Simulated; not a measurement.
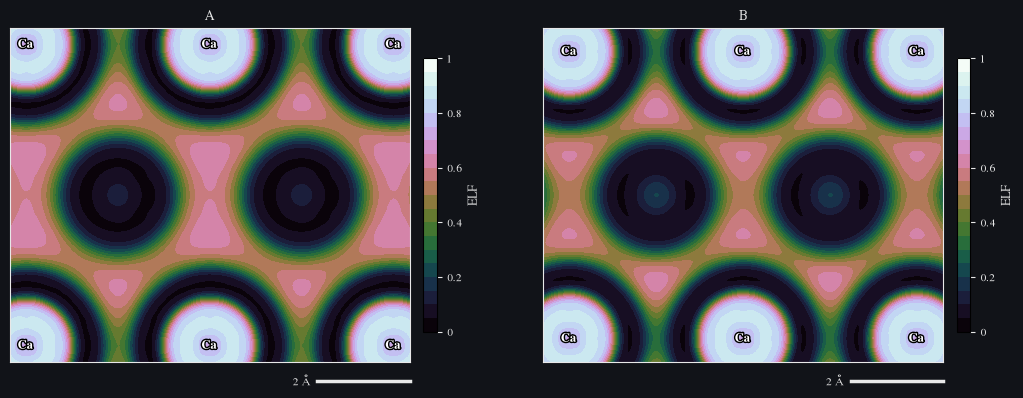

Ca. The electron localisation function of two cells that differ in size and shape, on the (100) plane of each (indices in the axes of the calculation cell), at one length scale and on one colour scale: A has 44.7 Å³ an atom and B 38.2.

Space group P6₃/mmc.

Method: DFT r2SCAN, scalar-relativistic, plane waves, PAW.

What does the compression do to the bonding and the properties?

Answer. From the larger cell to the smaller, the shortest Ca–Ca contact goes from 3.98 to 3.77 Å, and the density at its midpoint from 0.05 to 0.06 e/Å³, the ELF there from 0.40 to 0.30; the pressure goes from −0.5 to 2.8 GPa.

Of two timed runs behind this (inputs of 2 atoms), the shorter needed 18 s of wall time and the longer 32 s, on one thread of virtual AMD Turin (Zen 5). The hosts were shared, so the times are rough. The program was a development build.
